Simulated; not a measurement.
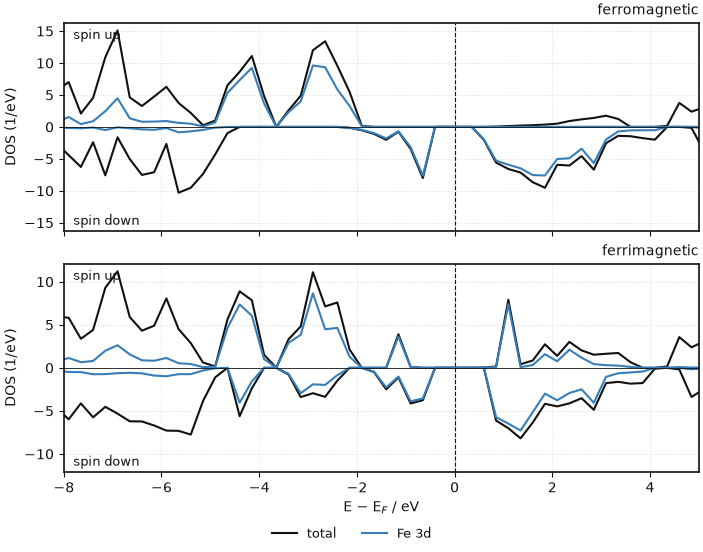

Spin-resolved densities of states of Fe2GeO4, space group Fd-3m, 14 atoms in the cell, a database entry, rescaled, in two magnetic states on the same cell (spin down negative; each from its own Fermi level). DFT with PBE, PAW plane waves, Ueff = 1.84 eV on Fe d; Ueff = 5.8 eV on O p, spin-polarised, 4×4×4 k mesh, 420 eV cutoff.

How does the magnetic order change the electronic structure?

Answer. Ferromagnetic: net moment 16.0 μB, local moments 16.1 μB in all, gap 0.97 eV; ferrimagnetic: net moment 8.0 μB, local moments 15.6 μB in all, gap 1.24 eV.

Which of these states is lowest in energy?

Answer. The two lowest lie within 1 meV an atom, the ferrimagnetic one lower, which is too close to call at this level.

The atoms aren't at rest in this cell (largest force 0.4 eV/Å), so the relaxed material can differ.

Of two timed runs behind this (inputs of 14 atoms), the shorter needed 2 min of wall time and the longer 2.9 min, on 2 threads (processor not recorded). The program was a development build.
